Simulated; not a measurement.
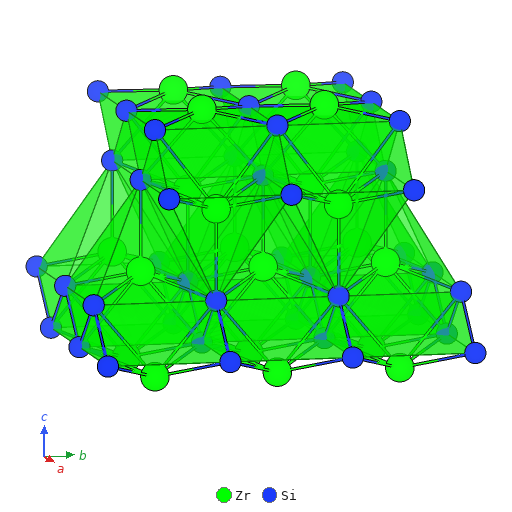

System: N2 on a slab of content ZrSi. The picture shows the clean slab (repeated in the plane, vacuum cut away).

Cell as given: a = 7.462 Å, b = 7.445 Å, c = 24.802 Å, α = 90.00°, β = 90.00°, γ = 90.00°; 32 atoms.

Input of one of the runs behind the figure:
```
crystal:
  lattice:
    - [7.4615370677, 0.0, 0.0]
    - [0.0, 7.4450531707, 0.0]
    - [0.0, 0.0, 27.902056976]
  atoms:
    - { symbol: Zr, position: [0.375, 0.5, 0.3046370383] }
    - { symbol: Zr, position: [0.375, 0.0, 0.3046370383] }
    - { symbol: Zr, position: [0.875, 0.5, 0.3046370383] }
    - { symbol: Zr, position: [0.875, 0.0, 0.3046370383] }
    - { symbol: Si, position: [0.125, 0.25, 0.3284000701] }
    - { symbol: Si, position: [0.125, 0.75, 0.3284000701] }
    - { symbol: Si, position: [0.625, 0.25, 0.3284000701] }
    - { symbol: Si, position: [0.625, 0.75, 0.3284000701] }
    - { symbol: Si, position: [0.375, 0.75, 0.3837872873] }
    - { symbol: Si, position: [0.375, 0.25, 0.3837872873] }
    - { symbol: Si, position: [0.875, 0.75, 0.3837872873] }
    - { symbol: Si, position: [0.875, 0.25, 0.3837872873] }
    - { symbol: Zr, position: [0.125, 0.5, 0.4075503191] }
    - { symbol: Zr, position: [0.125, 0.0, 0.4075503191] }
    - { symbol: Zr, position: [0.625, 0.5, 0.4075503191] }
    - { symbol: Zr, position: [0.625, 0.0, 0.4075503191] }
    - { symbol: Zr, position: [0.375, 0.75, 0.48263233] }
    - { symbol: Zr, position: [0.375, 0.25, 0.48263233] }
    - { symbol: Zr, position: [0.875, 0.75, 0.48263233] }
    - { symbol: Zr, position: [0.875, 0.25, 0.48263233] }
    - { symbol: Si, position: [0.125, 0.5, 0.5057559] }
    - { symbol: Si, position: [0.125, 0.0, 0.5057559] }
    - { symbol: Si, position: [0.625, 0.5, 0.5057559] }
    - { symbol: Si, position: [0.625, 0.0, 0.5057559] }
    - { symbol: Si, position: [0.375, 0.0, 0.5696195013] }
    - { symbol: Si, position: [0.375, 0.5, 0.5696195013] }
    - { symbol: Si, position: [0.875, 0.0, 0.5696195013] }
    - { symbol: Si, position: [0.875, 0.5, 0.5696195013] }
    - { symbol: Zr, position: [0.125, 0.75, 0.5792310496] }
    - { symbol: Zr, position: [0.125, 0.25, 0.5792310496] }
    - { symbol: Zr, position: [0.625, 0.75, 0.5792310496] }
    - { symbol: Zr, position: [0.625, 0.25, 0.5792310496] }
    - { symbol: "N", position: [0.625, 0.25, 0.6745645228] }
    - { symbol: "N", position: [0.625, 0.25, 0.7139881395] }
basis:
  ecutwfc: 420
kpoints:
  mp_grid: { grid: [4, 4, 1] }
hamiltonian:
  xc: pbe
  dispersion: d3bj
scf:
  occupations: { method: gaussian, width: 0.1 }
output:
  forces: true
  eigenvalues: true
relax:
  adjacent_minimum: "off"
  f_tol: 0.03
  max_steps: 70
  constraints: [{ sites: [0, 1, 2, 3, 4, 5, 6, 7, 8, 9, 10, 11, 12, 13, 14, 15] }]
efield:
  axis: 3
  dipole_correction: true
  ramp_width: 0.04
```

Command:
```bash
dft run input.yaml --threads 4 --pin off --max-ram 10240MiB --backend cpu --events-out ev --progress --plain --runs-dir out
```

How it was computed, with an electronic-structure code: adsorption at several starting sites on a slab cut from the named crystal, one adsorbate a surface cell, the lower planes held, the adsorption energy counts from the clean slab and the free, spin-polarised adsorbate, negative where bound, plane waves with PAW datasets, Γ-centred k mesh. Level: PBE with D3(BJ), no spin polarisation.

crystal formula ZrSi; crystal space group number 63; Miller index h 0; Miller index k 1; Miller index l 0; top plane Zr; bottom plane Zr; planes 8; surface cell (2, 2); slab thickness as cut 7.8 Å; vacuum 17 Å; surface area 55.55 Å²; wave cutoff 420 eV; k mesh 4×4×1; occupations Gaussian; smearing width 0.1 eV; boundary dipole corrected; adsorbate N2.

Sites are named by a rule of distances and placed in fractions of the cell vectors a and b; the slab's top layers relax too; key: 1 = top site at (0.62, 0.25); 2 = hollow site at (0.88, 0.75).

What does the calculation give for the adsorption energy of each starting site?

Among these starts the lowest is no. 1, at −0.972 eV; no. 2 is 0.637 eV higher.

```
starting site  adsorption energy (eV)  height over highest slab atom (Å)  dipole change (e Å)
        no. 1                  -0.972                              2.259               -0.196
        no. 2                  -0.335                              1.637               -0.148
```

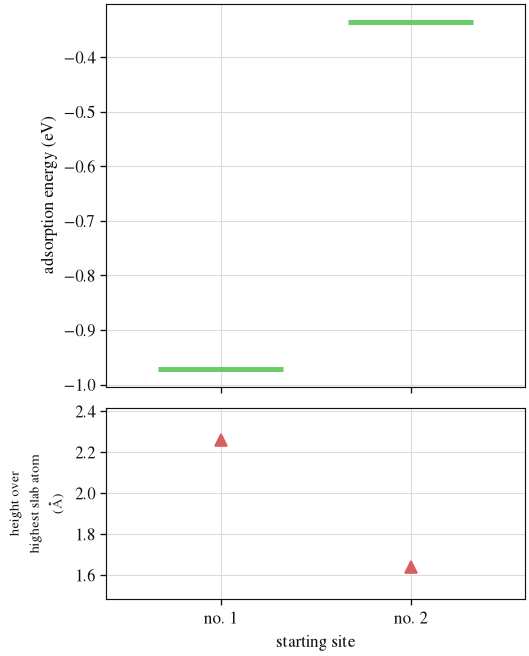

Limits of the calculation: xc potential rough in thin density.

Time and hardware: 3 timed runs behind this (PBE+D3(BJ) relaxation; inputs of 32 to 34 atoms) took 10 to 13 min of wall time each, on 4 threads of Arm Neoverse V1. The hosts were shared with other jobs. The program was a development build.
